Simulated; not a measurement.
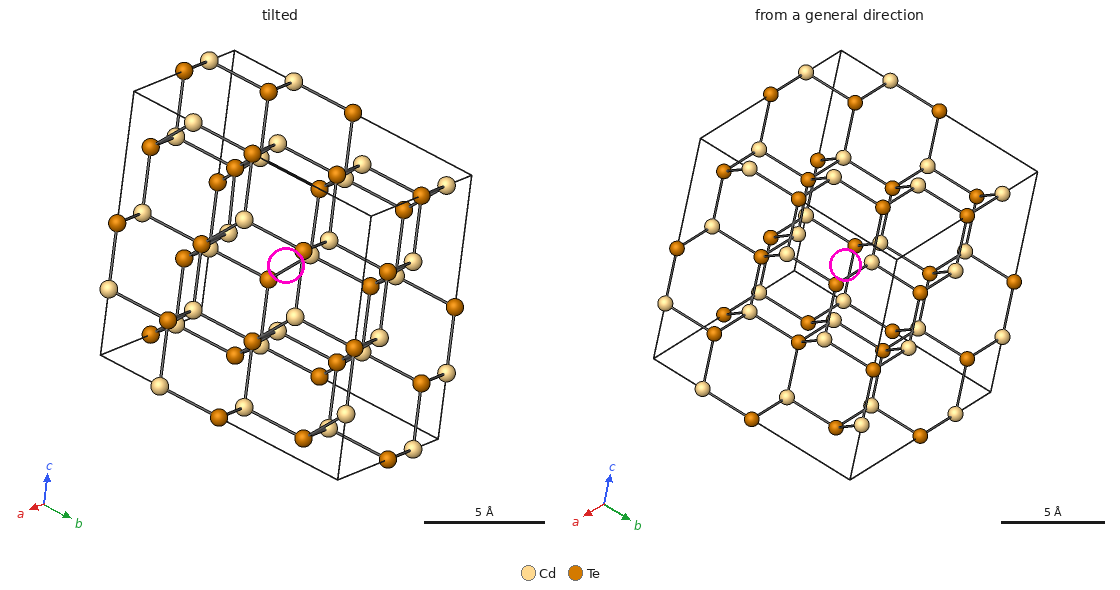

Ball-and-stick representation of a periodic structure, projected slightly off an axis and from a general direction. The frame is the supercell; atoms at its boundary are shown with their periodic copies. The host is CdTe, in a cell of 32 sites, and the cell is neutral. A ring marks the defect's site.

### Where does the cell differ from the host, and how?

A tellurium vacancy. Around the empty site lie four Cd at about 2.8 Å.

The model was built from a structure listed in the Materials Project, repeated into a supercell with a point defect put in. Earlier steps of the study, as a rule a relaxation of our own, may have changed the cell and positions, so they can lie some per cent off the listed ones. It was set up as input for a calculation with the program.

Timing: a run of the PBEsol relaxation behind this (31 atoms in its input) was stopped at its time limit after 23 min of wall time on 8 threads of Arm Neoverse V2, with a peak memory of 11 GiB. The machine was shared, so the time is rough. The program was a development build.
